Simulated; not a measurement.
**Two runs on AlAs**

System: AlAs (P6₃mc, 4 atoms in the cell).
Method of run A: DFT, PBE, dispersion d3bj, plane waves, PAW, no spin polarisation.

The structure derives from a Materials Project entry. Text and figures count atoms from 1; the logs count them from 0 in places.

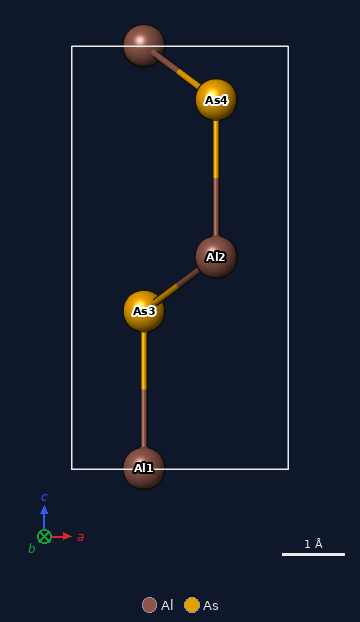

Figure 1. The starting structure (ball-and-stick view of the cell of the calculation, along the b axis; atoms are numbered from 1 in the order of the input). Near neighbours in the crystal (not all of them lie inside the picture): Al has 4 As at 2.49 to 2.55 Å; As has 4 Al at 2.49 to 2.55 Å.

### Input file, run A
```yaml
crystal:
  lattice:
    - [4.0416538638, 0.0, 0.0]
    - [-2.0208269319, 3.5001749194, 0.0]
    - [0.0, 0.0, 6.8404066487]
  atoms:
    - { symbol: Al, position: [0.3333333333, 0.6666666667, 0.0019407908] }
    - { symbol: Al, position: [0.6666666667, 0.3333333333, 0.5019407908] }
    - { symbol: As, position: [0.3333333333, 0.6666666667, 0.3740592092] }
    - { symbol: As, position: [0.6666666667, 0.3333333333, 0.8740592092] }
basis:
  ecutwfc: 420
kpoints:
  mp_grid: { grid: [12, 12, 4] }
hamiltonian:
  xc: pbe
  dispersion: d3bj
scf:
  occupations: { method: gaussian, width: 0.02 }
  mixing: { preconditioner: kerker_dos, algorithm: msr1, beta: 0.5 }
output:
  forces: true
  eigenvalues: true
  stress: true
relax:
  adjacent_minimum: "off"
  f_tol: 0.008
  max_steps: 40
```

Launched with:
```bash
dft run input.yaml --threads 1 --pin off --max-ram 2560MiB --backend cpu --events-out ev --progress --plain --runs-dir out
```

Hardware: 1 thread of Arm Neoverse V2, 24 GiB of memory available, shared host.

### Output, shortened to warnings, some set-up lines, iterations and results (run A)
```
Warning: output.stress: scf.convergence.dr2_threshold = 6.4e-8 eV (the default of a walk held to its f_tol) is looser than the 4e-10 eV advised for a printed stress (1e-10 eV for each atom of the cell: 4). What an SCF threshold leaves in a stress goes as its square root, and in the free energy as the threshold itself, and one threshold admits the most on a small cell: of the crystals measured, …
Basis set: ecut = 420 eV, 1907 PW (Γ), exchange–correlation on 60×60×96 points (8 copies of the dense FFT grid, shifted against one another)
Symmetry: 12 space group operations
k-points: 57 of 576 (time reversal used)
Initial density: superposition of atomic densities (neutral atoms: chi_scale 0, normalization atom), corrected by the library's trained network
[...]
SCF iter   1: F=—  HF=-10790.355984 eV  |F-HF|=—  |Δ(HF+E_count)|=         —  Δρ=1.57e-3  dr2=4.38e-3  ethr=1.77e-3  ⟨swp⟩=6.2  Hψ=6193  notcnv=0
SCF iter   2: F=—  HF=-10790.354557 eV  |F-HF|=—  |Δ(HF+E_count)|=   1.43e-3  Δρ=5.20e-4  dr2=2.70e-4  ethr=1.22e-5  ⟨swp⟩=2.0  Hψ=2253  notcnv=0
SCF iter   3: F=—  HF=-10790.354788 eV  |F-HF|=—  |Δ(HF+E_count)|=   2.31e-4  Δρ=1.99e-4  dr2=3.16e-5  ethr=7.50e-7  ⟨swp⟩=2.1  Hψ=1528  notcnv=0
SCF iter   4: F=-10790.354827 eV  HF=-10790.354825 eV  |F-HF|=1.25e-6  |Δ(HF+E_count)|=   3.73e-5  Δρ=3.31e-5  dr2=6.08e-7  ethr=8.77e-8  ⟨swp⟩=2.0  Hψ=1710  notcnv=0
SCF iter   5: F=-10790.354827 eV  HF=-10790.354827 eV  |F-HF|=1.23e-8  |Δ(HF+E_count)|=   1.45e-6  Δρ=3.33e-6  dr2=1.54e-8  ethr=1.69e-9  ⟨swp⟩=2.0  Hψ=1710  notcnv=0
[... 8 lines ...]
SCF iter   1: F=—  HF=-10790.355107 eV  |F-HF|=—  |Δ(HF+E_count)|=         —  Δρ=1.45e-5  dr2=1.31e-7  ethr=3.60e-10  ⟨swp⟩=1.0  Hψ=3890  notcnv=0
SCF iter   2: F=—  HF=-10790.355221 eV  |F-HF|=—  |Δ(HF+E_count)|=   1.14e-4  Δρ=6.58e-6  dr2=1.91e-8  ethr=1.78e-10  ⟨swp⟩=3.0  Hψ=4437  notcnv=0
SCF iter   3: F=-10790.355221 eV  HF=-10790.355221 eV  |F-HF|=2.22e-10  |Δ(HF+E_count)|=   7.83e-9  Δρ=1.86e-6  dr2=1.95e-9  ethr=5.30e-11  ⟨swp⟩=2.0  Hψ=3929  notcnv=0
SCF 3 converged in 3 iterations: F = -10790.355221 eV  dr2 = 1.95e-9
relax step   3: F+E_penalty+E_count = -10790.35522131 eV  Δ(F+E_penalty+E_count) = -1.931e-8 eV  max|allowed force component| = 6.919e-3 eV/Å  Δτ_max = 0.0000 Å  (3 SCF …
SCF converged after 3 iterations
Free energy (F): -10790.355221 eV
Harris-Foulkes:  -10790.355221 eV  (|F-HF|=2.22e-10)
Internal energy: -10790.355221 eV  (E = F + TS)
E sigma→0 (E₀):  -10790.355221 eV
Fermi energy:    6.541960 eV
--- Per-component energies (eV) ---
  E_band       = -554.990663
  E_kinetic    = 249.955515
  E_local      = -4329.928505  (includes V_loc(G=0)·N_el)
  E_nonlocal   = -1320.272912
  E_hartree    = 2302.428137
  E_xc         = -236.530218
  E_vxc        = -214.687546  (∫ρ·V_xc dr)
  E_paw        = -4606.016179  (= ΣΔE_a)
  E_vpaw       = 455.085074  (= ΣTr[D̂ρ^β])
  E_aug_tail   = 0.000014  (compensation charges beyond the density's cutoff)
  E_ewald      = -2848.810512
  E_disp       = -1.180559  (pairwise vdW)
  E_smearing   = -0.000000  (= −TS)
  E_closure    = 0.000000  (closes the sum)
  Σ components = -10790.355221   (vs F -10790.355221, Δ=0.00e0)
--- Forces (eV/Å), atoms counted from 1 ---
  atom   1  Al     0.00000000    -0.00000000     0.00691877
  atom   2  Al     0.00000000     0.00000000     0.00691877
  atom   3  As     0.00000000    -0.00000000    -0.00691996
  atom   4  As    -0.00000000     0.00000000    -0.00691996
  max |Σ_I F_I| component: 2.38e-6 eV/Å
--- Stress (GPa, compression-positive) ---
       -2.951072       0.000000       0.000000
       -0.000000      -2.951072      -0.000000
        0.000000      -0.000000      -6.091774
  P = ⅓ Tr σ = -3.9980 GPa (-39.980 kbar)
--- Relaxed structure (3 steps of the walk, 3 accepted, 0 SCFs on fresh bases) ---
  F+E_penalty+E_count = -10790.35522131 eV   max|allowed force component| = 6.919e-3 eV/Å
  atoms:
    - { symbol: Al, position: [0.33333333333333326, 0.6666666666666665, 0.002406010011643302] }
    - { symbol: Al, position: [0.6666666666666666, 0.33333333333333326, 0.5024060100116433] }
    - { symbol: As, position: [0.33333333333333326, 0.6666666666666665, 0.37359398998835674] }
    - { symbol: As, position: [0.6666666666666666, 0.33333333333333326, 0.8735939899883569] }
```

For run B the input was changed thus:
```diff
-  dispersion: d3bj
-  mixing: { preconditioner: kerker_dos, algorithm: msr1, beta: 0.5 }
```

How does run B compare with run A?

The total energies belong to different models, so their difference says nothing on which is more stable or more accurate. The pressure goes from −4.00 to −1.85 GPa. The dispersion correction adds attraction between all atoms, which pulls the cell inwards and lowers the pressure. The number of SCF iterations is the same.

### Output, shortened to warnings, some set-up lines, iterations and results (run B)
```
Warning: output.stress: scf.convergence.dr2_threshold = 6.4e-8 eV (the default of a walk held to its f_tol) is looser than the 4e-10 eV advised for a printed stress (1e-10 eV for each atom of the cell: 4). What an SCF threshold leaves in a stress goes as its square root, and in the free energy as the threshold itself, and one threshold admits the most on a small cell: of the crystals measured, …
Basis set: ecut = 420 eV, 1907 PW (Γ), exchange–correlation on 60×60×96 points (8 copies of the dense FFT grid, shifted against one another)
Symmetry: 12 space group operations
k-points: 57 of 576 (time reversal used)
Initial density: superposition of atomic densities (neutral atoms: chi_scale 0, normalization atom), corrected by the library's trained network
[...]
SCF iter   1: F=—  HF=-10789.175474 eV  |F-HF|=—  |Δ(HF+E_count)|=         —  Δρ=1.57e-3  dr2=4.38e-3  ethr=1.77e-3  ⟨swp⟩=6.2  Hψ=6193  notcnv=0
SCF iter   2: F=—  HF=-10789.174247 eV  |F-HF|=—  |Δ(HF+E_count)|=   1.23e-3  Δρ=8.37e-4  dr2=1.27e-3  ethr=1.22e-5  ⟨swp⟩=2.0  Hψ=2078  notcnv=0
SCF iter   3: F=—  HF=-10789.174325 eV  |F-HF|=—  |Δ(HF+E_count)|=   7.84e-5  Δρ=1.98e-4  dr2=5.24e-5  ethr=3.52e-6  ⟨swp⟩=2.1  Hψ=1988  notcnv=0
SCF iter   4: F=—  HF=-10789.174310 eV  |F-HF|=—  |Δ(HF+E_count)|=   1.56e-5  Δρ=9.72e-5  dr2=1.83e-5  ethr=1.46e-7  ⟨swp⟩=2.0  Hψ=2280  notcnv=0
SCF iter   5: F=—  HF=-10789.174315 eV  |F-HF|=—  |Δ(HF+E_count)|=   5.28e-6  Δρ=4.05e-5  dr2=3.07e-6  ethr=5.08e-8  ⟨swp⟩=3.0  Hψ=2289  notcnv=0
[... 8 lines ...]
SCF iter   1: F=—  HF=-10789.174544 eV  |F-HF|=—  |Δ(HF+E_count)|=         —  Δρ=1.17e-5  dr2=1.42e-7  ethr=3.93e-10  ⟨swp⟩=1.0  Hψ=3878  notcnv=0
SCF iter   2: F=—  HF=-10789.174658 eV  |F-HF|=—  |Δ(HF+E_count)|=   1.14e-4  Δρ=6.77e-6  dr2=5.66e-8  ethr=1.78e-10  ⟨swp⟩=2.9  Hψ=4516  notcnv=0
SCF iter   3: F=-10789.174658 eV  HF=-10789.174658 eV  |F-HF|=1.03e-8  |Δ(HF+E_count)|=   2.96e-8  Δρ=3.24e-6  dr2=1.53e-8  ethr=1.57e-10  ⟨swp⟩=2.2  Hψ=4212  notcnv=0
SCF 3 converged in 3 iterations: F = -10789.174658 eV  dr2 = 1.53e-8
relax step   3: F+E_penalty+E_count = -10789.17465774 eV  Δ(F+E_penalty+E_count) = -4.745e-8 eV  max|allowed force component| = 6.419e-3 eV/Å  Δτ_max = 0.0000 Å  (3 SCF …
SCF converged after 3 iterations
Free energy (F): -10789.174658 eV
Harris-Foulkes:  -10789.174658 eV  (|F-HF|=1.03e-8)
Internal energy: -10789.174658 eV  (E = F + TS)
E sigma→0 (E₀):  -10789.174658 eV
Fermi energy:    6.541659 eV
--- Per-component energies (eV) ---
  E_band       = -554.990821
  E_kinetic    = 249.956432
  E_local      = -4329.941896  (includes V_loc(G=0)·N_el)
  E_nonlocal   = -1320.272324
  E_hartree    = 2302.433946
  E_xc         = -236.530652
  E_vxc        = -214.688099  (∫ρ·V_xc dr)
  E_paw        = -4606.016632  (= ΣΔE_a)
  E_vpaw       = 455.085460  (= ΣTr[D̂ρ^β])
  E_aug_tail   = 0.000014  (compensation charges beyond the density's cutoff)
  E_ewald      = -2848.803546
  E_smearing   = -0.000000  (= −TS)
  E_closure    = -0.000000  (closes the sum)
  Σ components = -10789.174658   (vs F -10789.174658, Δ=0.00e0)
--- Forces (eV/Å), atoms counted from 1 ---
  atom   1  Al     0.00000000    -0.00000000     0.00640270
  atom   2  Al     0.00000000     0.00000000     0.00640270
  atom   3  As     0.00000000    -0.00000000    -0.00643434
  atom   4  As     0.00000000     0.00000000    -0.00643434
  max |Σ_I F_I| component: 6.33e-5 eV/Å
--- Stress (GPa, compression-positive) ---
       -0.793437       0.000000       0.000000
       -0.000000      -0.793437      -0.000000
        0.000000      -0.000000      -3.953713
  P = ⅓ Tr σ = -1.8469 GPa (-18.469 kbar)
--- Relaxed structure (3 steps of the walk, 3 accepted, 0 SCFs on fresh bases) ---
  F+E_penalty+E_count = -10789.17465774 eV   max|allowed force component| = 6.419e-3 eV/Å
  atoms:
    - { symbol: Al, position: [0.33333333333333326, 0.6666666666666665, 0.0023733857087460328] }
    - { symbol: Al, position: [0.6666666666666666, 0.33333333333333326, 0.5023733857087461] }
    - { symbol: As, position: [0.33333333333333326, 0.6666666666666665, 0.373626614291254] }
    - { symbol: As, position: [0.6666666666666666, 0.33333333333333326, 0.8736266142912541] }
```

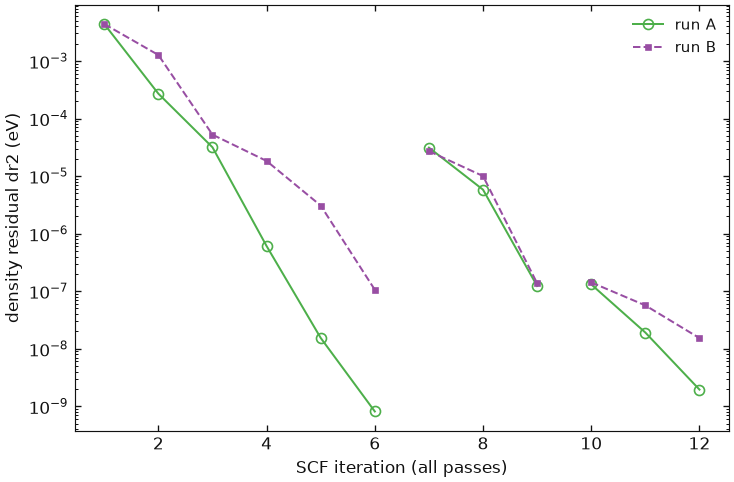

Figure 2. Convergence of the two runs: density residual dr2 against the SCF iteration. A break in a curve parts two SCF passes. Run A takes 12 iterations in all, and run B takes 12.

### The two runs side by side

```tsv
quantity	run A	run B
outcome	converged	converged
free energy per atom (eV)	−2697.5888	−2697.2937
gap on the mesh (eV)	1.42	1.42
pressure (GPa)	−4.00	−1.85
largest force (eV/Å)	0.007	0.006
SCF iterations	12	12
irreducible k-points	57	57
wall time (shared host)	21 s	22 s
```

For both runs: Warnings: the SCF threshold is looser than advised for the printed stress.
